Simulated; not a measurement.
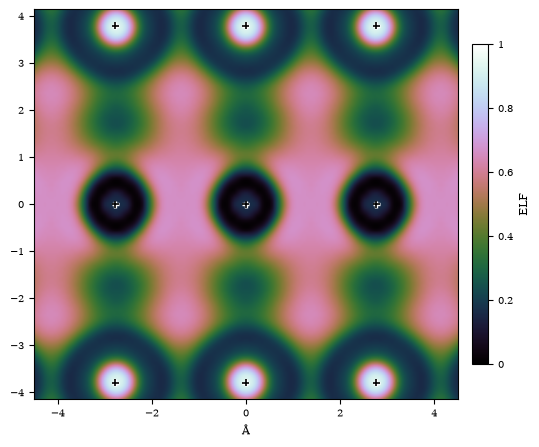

The ELF on a plane through atoms (crosses mark nuclei in the plane).

The calculation used DFT r2SCAN, scalar-relativistic, plane waves, PAW.

Candidates:
A. Ag, a = 3.17 Å, b = 3.17 Å, c = 3.49 Å, α = 90.00°, β = 90.00°, γ = 90.00°. Space group I4/mmm; a structure from a database of computed crystals, not necessarily the ambient phase; changed on purpose from its base cell (biaxial strain in the a-b plane, c and atoms relaxed: -3.0 %).
B. Al$_{3}$Cu, a = 2.77 Å, b = 2.77 Å, c = 7.59 Å, α = 90.00°, β = 90.00°, γ = 90.00°. Space group P4/mmm; a cell that goes back to a database of computed crystals (as listed there, or changed since), not necessarily the ambient phase; computed without spin polarisation.
C. CaGe$_{2}$Pd$_{2}$, a = 4.30 Å, b = 4.30 Å, c = 10.14 Å, α = 90.00°, β = 90.00°, γ = 90.00°. Space group I4/mmm; a cell that goes back to a database of computed crystals (as listed there, or changed since), not necessarily the ambient phase.

Which candidate gave the map?

Candidate B: Al$_{3}$Cu on the (010) plane of the conventional cell, which holds Al and Cu. Al–Al (2.77 Å): the ELF peaks at about 0.65 between the atoms. Cu–Cu (2.77 Å): the ELF is about 0.30 at the midpoint: no shared electron pair shows on this line.

Wall time of the runs: r2SCAN cell relaxation (2 runs, 2 to 4 atoms), 41 s to 7.5 min each on one thread; r2SCAN single point (5 atoms), 5.2 min on 2 threads. They ran on AMD EPYC (Zen 3) or AMD EPYC 9R45 (Zen 5). The times give a sense of scale, and aren't a controlled comparison. The hosts were shared with other jobs. The program was a development build.
